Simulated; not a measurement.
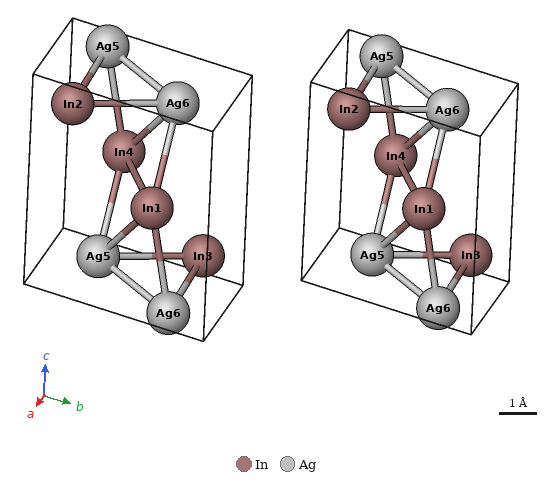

Two geometries of crystalline In2Ag (a generated structure, set up in I4/mcm) (coarse preliminary run), drawn at one scale. One is the start of a relaxation, the other its converged end. A ball-and-stick model of the cell of the calculation, seen slightly off an axis.

The calculation used DFT PBE, scalar-relativistic, plane waves, PAW. Settings: plane-wave cutoff 420 eV; k-point mesh 6 × 6 × 6; occupations gaussian; smearing width 0.1 eV; no spin polarisation; cell and atoms relaxed; force threshold 0.05 eV/Å; at most 60 steps.

Question: Which geometry has the lower energy?

Answer: The left one is the relaxed one. Case: Al → In, Cu → Ag on all its sites, cell and atoms relaxed. The largest moves relative to the cell, 0.042 Å, are those of In1, In2, In3 and In4. In4 goes along [−1 1 0]. Ag stays in place. The volume changes by +18.6 %, with a = b = c 5.404 → 5.717 Å (+5.8 %), α 104.2° → 104.3°, β 104.2° → 104.3°, γ 120.6° → 120.3°. Near-neighbour distances that change, for instance: In1–In4 3.180 → 3.419 Å, In1–Ag5 2.835 → 3.012 Å, Ag5–Ag6 2.678 → 2.846 Å, In1–In4 (another image) 2.980 → 3.064 Å. The space group stays I4/mcm (No. 140). Over 3 accepted moves (4 points after the start) the energy falls by 142 meV per atom. The largest force component goes from 0.33 to 0.0025 eV/Å. The pressure goes from 14.57 to −0.05 GPa. The SCF was repeated once at an unchanged geometry on a basis and grid sized afresh for the cell, which shifted the energy by 0.9 meV per atom at most.

A run of the PBE cell relaxation behind this (6 atoms in its input) took 23 s of wall time on one thread of AMD EPYC 9R45 (Zen 5), with a peak memory of 0.56 GiB. The command was `dft run input.yaml --threads 1 --pin off --max-ram 2560MiB --backend cpu --events-out ev --progress --plain --runs-dir out`. The host was shared with other jobs. The program was a development build.
